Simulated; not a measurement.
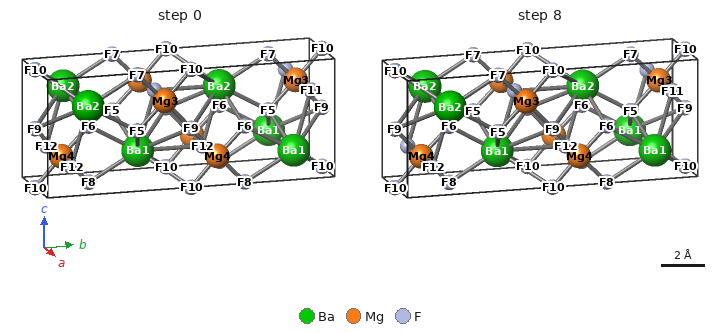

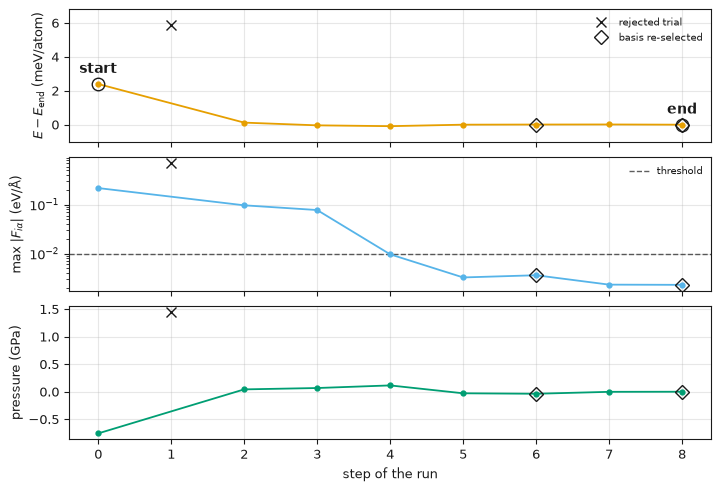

First and last geometry of a relaxation of a crystal of BaMgF4 (built on the database structure type), with the history of the run. Style: ball-and-stick. Shown: the conventional cell (2 times the calculation's cell), slightly off an axis. Lengths and directions refer to the drawn axes.

These are results of DFT, PBEsol, plane waves, PAW, not measurements.

Input file:
```yaml
crystal:
  lattice:
    - [2.0809277, -7.10175377, 0.0]
    - [2.0809277, 7.10175377, 0.0]
    - [0.0, 0.0, 5.76608747]
  atoms:
    - { symbol: Ba, position: [0.14198015, 0.85801985, 0.25] }
    - { symbol: Ba, position: [0.85801985, 0.14198015, 0.75] }
    - { symbol: Mg, position: [0.59182365, 0.40817635, 0.75] }
    - { symbol: Mg, position: [0.40817635, 0.59182365, 0.25] }
    - { symbol: F, position: [0.68722159, 0.31277841, 0.51223098] }
    - { symbol: F, position: [0.31277841, 0.68722159, 0.48776902] }
    - { symbol: F, position: [0.68722159, 0.31277841, 0.98776902] }
    - { symbol: F, position: [0.31277841, 0.68722159, 0.01223098] }
    - { symbol: F, position: [0.5, 0.5, 0.5] }
    - { symbol: F, position: [0.5, 0.5, 0.0] }
    - { symbol: F, position: [0.08306159, 0.91693841, 0.75] }
    - { symbol: F, position: [0.91693841, 0.08306159, 0.25] }
kpoints:
  mp_grid: { grid: [6, 6, 4] }
hamiltonian:
  xc: pbesol
scf:
  occupations: { method: fermi_dirac, width: 0.03 }
relax:
  f_tol: 0.01
  cell: {}
  max_steps: 120
```

Launched with:
```bash
dft run input.yaml --threads 4 --pin off --max-ram 4608MiB --backend cpu --events-out ev --progress --plain --runs-dir out
```

Question: Read the history and describe the run.

Answer: It converged. After 5 accepted moves (8 points after the start) the energy has fallen by 2.4 meV per atom. The largest force component goes from 0.22 to 0.0023 eV/Å. Pressure: −0.76 GPa at the start and 0.00 GPa at the end. The line search rejected the trial step at point 1 of the run, counted from 0. The SCF was repeated twice at an unchanged geometry on a basis and grid sized afresh for the cell, which shifted the energy by less than 0.05 meV per atom at most. The largest moves relative to the cell, 0.076 Å, are those of Ba1 and Ba2. Ba1 goes along −b. Largest moves by element: Ba 0.076 Å, F 0.063 Å, Mg 0.011 Å. Cell: a 4.162 → 4.144 Å (−0.4 %), b 14.204 → 14.363 Å (+1.1 %), c 5.766 → 5.719 Å (−0.8 %). Volume −0.1 %. Near-neighbour distances that change, for instance: Ba1–F12 3.196 → 3.372 Å, Ba1–F10 3.237 → 3.288 Å, Ba1–F5 2.651 → 2.612 Å, Ba1–F6 2.787 → 2.748 Å. Bond angles that change, for instance: Mg3–F11–Mg3 173.2° → 177.1°, F12–Mg4–F12 173.2° → 177.1°. The space group stays Cmcm (No. 63).

Time and hardware: the PBEsol relaxation behind this (12 atoms in its input) took 59 s on 4 threads of Arm Neoverse V1, with a peak memory of 0.76 GiB. The host was shared, so the time is rough. The program was a development build.
